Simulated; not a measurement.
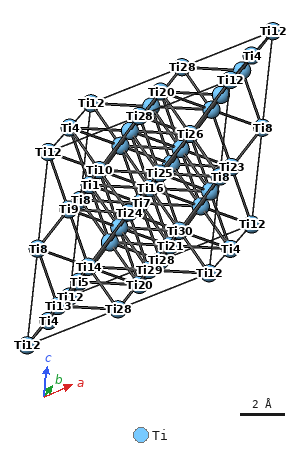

Starting structure of a defect cell of composition Ti. A ball-and-stick model of the cell of the calculation, seen slightly off an axis.

Case: Ti vacancy (site a), charge +0, atoms relaxed at the host's cell.

Level of theory: DFT PBE, scalar-relativistic, plane waves, PAW.

Input
```yaml
crystal:
  lattice:
    - [6.511011052, 6.511011052, 0.0]
    - [6.511011052, 0.0, -6.511011052]
    - [0.0, 6.511011052, -6.511011052]
  atoms:
    - { symbol: Ti, position: [0.125, 0.625, 0.625] }
    - { symbol: Ti, position: [0.25, 0.75, 0.75] }
    - { symbol: Ti, position: [0.375, 0.875, 0.875] }
    - { symbol: Ti, position: [0.0, 0.5, 0.0] }
    - { symbol: Ti, position: [0.125, 0.625, 0.125] }
    - { symbol: Ti, position: [0.25, 0.75, 0.25] }
    - { symbol: Ti, position: [0.375, 0.875, 0.375] }
    - { symbol: Ti, position: [0.0, 0.0, 0.5] }
    - { symbol: Ti, position: [0.125, 0.125, 0.625] }
    - { symbol: Ti, position: [0.25, 0.25, 0.75] }
    - { symbol: Ti, position: [0.375, 0.375, 0.875] }
    - { symbol: Ti, position: [0.0, 0.0, 0.0] }
    - { symbol: Ti, position: [0.125, 0.125, 0.125] }
    - { symbol: Ti, position: [0.25, 0.25, 0.25] }
    - { symbol: Ti, position: [0.375, 0.375, 0.375] }
    - { symbol: Ti, position: [0.5, 0.5, 0.5] }
    - { symbol: Ti, position: [0.625, 0.625, 0.625] }
    - { symbol: Ti, position: [0.75, 0.75, 0.75] }
    - { symbol: Ti, position: [0.875, 0.875, 0.875] }
    - { symbol: Ti, position: [0.5, 0.5, 0.0] }
    - { symbol: Ti, position: [0.625, 0.625, 0.125] }
    - { symbol: Ti, position: [0.75, 0.75, 0.25] }
    - { symbol: Ti, position: [0.875, 0.875, 0.375] }
    - { symbol: Ti, position: [0.5, 0.0, 0.5] }
    - { symbol: Ti, position: [0.625, 0.125, 0.625] }
    - { symbol: Ti, position: [0.75, 0.25, 0.75] }
    - { symbol: Ti, position: [0.875, 0.375, 0.875] }
    - { symbol: Ti, position: [0.5, 0.0, 0.0] }
    - { symbol: Ti, position: [0.625, 0.125, 0.125] }
    - { symbol: Ti, position: [0.75, 0.25, 0.25] }
    - { symbol: Ti, position: [0.875, 0.375, 0.375] }
basis:
  ecutwfc: 420
  xc_grid: 2
kpoints:
  mp_grid: { grid: [4, 4, 4], shift: [0.0, 0.0, 0.0] }
hamiltonian:
  xc: pbe
scf:
  occupations: { method: gaussian, width: 0.1 }
output:
  forces: true
  stress: false
  eigenvalues: true
  write_density: true
  write_potential: true
  elf: true
  volumetric_format: npy
relax:
  adjacent_minimum: "off"
  f_tol: 0.025
  max_steps: 45
```

Launched with:
```bash
dft run input.yaml --threads 4 --pin off --max-ram 10240MiB --backend cpu --events-out ev --progress --plain --runs-dir out
```

Q: Predict the outcome.

A: The energy falls by 0.925 eV per cell of the calculation in 6 geometry steps. The largest force component goes from 0.76 to 0.0052 eV/Å. The largest moves, 0.31 Å, are those of Ti6, Ti10, Ti14, Ti18, Ti22 and Ti26. Ti22 goes along [−1 1 −1]. The cell doesn't change. Near-neighbour distances that change, for instance: Ti10–Ti28 3.256 → 2.947 Å, Ti11–Ti13 3.256 → 3.528 Å, Ti17–Ti23 3.256 → 2.992 Å, Ti13–Ti30 2.819 → 2.583 Å. Cost: 2.3 min on 4 threads of Intel(R) Xeon(R) Platinum 8488C (Sapphire Rapids), on a shared host, peak memory 3.2 GiB.

After the run, drawn alike:

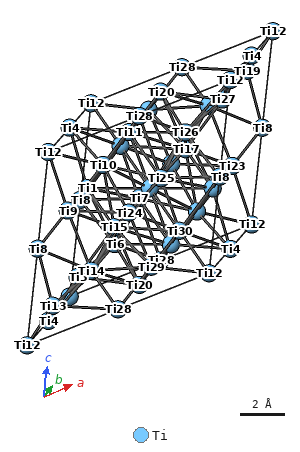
